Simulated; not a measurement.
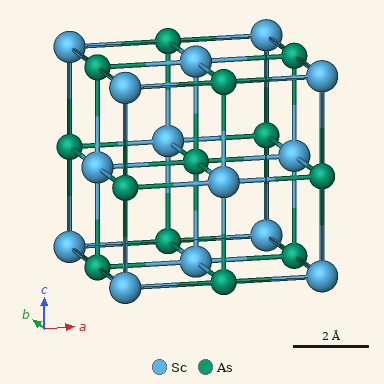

An orthographic ball-and-stick view of the structure, slightly off an axis. The box is the conventional unit cell; atoms on or close to its faces, edges and corners are drawn wherever they repeat. Cell: a = 5.48 Å, b = 5.48 Å, c = 5.48 Å, α = 90.00°, β = 90.00°, γ = 90.00°.

Starting structure: a structure as deposited in the Crystallography Open Database. Earlier steps of the study may have refined or changed the cell and positions. It was run through an electronic-structure code as a DFT input.

Q: Caption:

A: The formula is ScAs. The atoms follow space group Fm-3m (No. 225); the Bravais lattice is face-centred cubic. It belongs to the family called rock salt (NaCl type). It has 8 atoms to the cell (4 Sc, 4 As). About every Sc there are six As in an octahedral arrangement at about 2.7 Å. Each As atom has six Sc in an octahedral arrangement at about 2.7 Å around it. The bonds build a three-dimensional framework.

The numbers come from DFT r2SCAN, scalar-relativistic, plane waves, PAW, using 500 eV cutoff, k-points about 0.14 Å⁻¹ apart, Gaussian smearing of 0.1 eV, no spin polarisation.

Q: What is the electronic character?

A: No gap: in this calculation bands cross the Fermi level.

Q: What are the atomic charges by Bader's partition?

A: Sc +1.68 e; As -1.68 e.

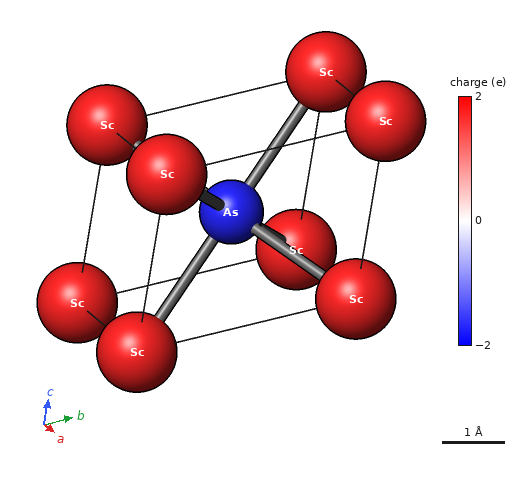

The atoms coloured by those charges. The run's cell of 2 atoms is drawn, so axes and origin can differ from the first picture.

Q: Is the structure relaxed at this level of theory?

A: Nearly. All forces vanish to within 0.01 eV/Å. The pressure is -0.5 GPa, so the cell would contract.

Run time: the r2SCAN single point behind this (2 atoms in its input) took 26 s of wall time on one thread of AMD EPYC 7B13 (Zen 3), with a peak memory of 0.58 GiB. Launch command: `dft run input.yaml --threads 1 --pin off --max-ram 2560MiB --backend cpu --events-out ev --progress --plain --runs-dir out`. The host was shared, and the program was a development build.
